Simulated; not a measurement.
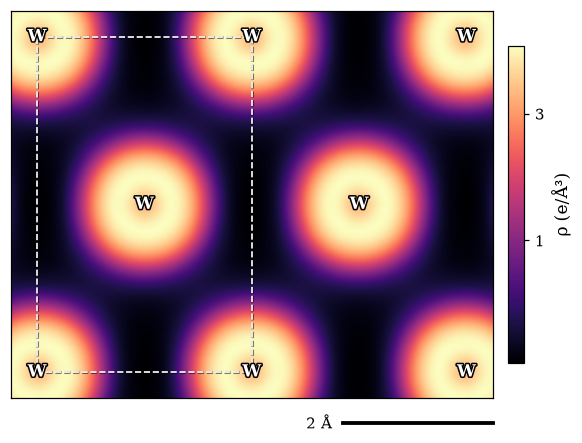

Figure. W. Valence pseudo-density on the (001) plane of the conventional cell.

Space group Fmmm (the symbol depends on the tolerance); a cell that goes back to a database of computed crystals (as listed there, or changed since), not necessarily the ambient phase.

The calculation used an electronic-structure code, DFT r2SCAN, plane waves, PAW.

In a PAW calculation such maps are meaningful between the atoms, not at the nuclei.

```
W
1.0
     2.87580    0.00000    0.00000
     0.00000    4.49138    0.00000
     0.00000    0.00000    5.03961
W
4
Direct
  0.00000 0.50000 0.50000
  0.50000 0.00000 0.50000
  0.50000 0.50000 0.00000
  0.00000 0.00000 0.00000
```

Describe what can be read from this map.

Answer. The section cuts through W sites. W–W (2.67 Å): ρ at the midpoint is about 0.48 e/Å³. W–W (2.88 Å): ρ at the midpoint is about 0.35 e/Å³. Between the atoms the lowest density in this plane is 0.34 e/Å³.

Metal or insulator at this level of theory?

Answer. It is metallic or semimetallic at this level of theory: no gap opens.

Timing: the run behind this (4 atoms in its input) took 2.5 min (wall time) on one thread of Arm Neoverse V1. The host was shared, and the program was a development build.
